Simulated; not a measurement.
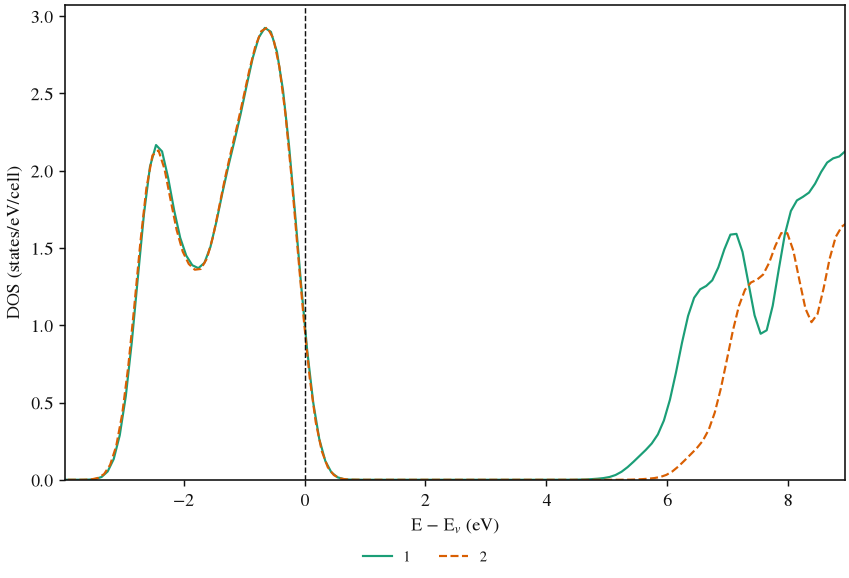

Total densities of states of rocksalt LiBr, space group Fm-3m, 2 atoms in the primitive cell (cubic a = 5.501 Å), by two methods on the same cell. The DOS curves are built from the levels of the k mesh with Gaussians 0.55 eV wide, which also blur the band edges; ripples of that width can come from the mesh. Each is counted from its own valence-band top.

**Which curve is which? The methods: PBE, r2SCAN.**

1 is PBE; 2 is r2SCAN. PBE gives a gap of 4.93 eV and r2SCAN gives a gap of 5.82 eV.

Settings. PBE: built-in PAW, no spin polarisation, no spin-orbit coupling, 8×8×8 k mesh, 420 eV cutoff, Fermi-Dirac smearing of 0.05 eV. r2SCAN: built-in PAW, no spin polarisation, no spin-orbit coupling, 8×8×8 k mesh, 500 eV cutoff, Fermi-Dirac smearing of 0.05 eV.

Gaps are the smallest over all k points computed. Spin-orbit coupling is left out, which matters for Br. LDA, GGA and most meta-GGA functionals understate gaps. r2SCAN: the PAW data sets were made with another functional.

Wall times with 2 atoms in the input: PBE band structure, 2 s on one thread of Intel Xeon at 2.3 GHz; r2SCAN band structure, 2.8 s on 2 threads of Arm Neoverse V2. The times give a sense of scale, and aren't a controlled comparison. The hosts were shared, so the times are rough. The program was a development build.
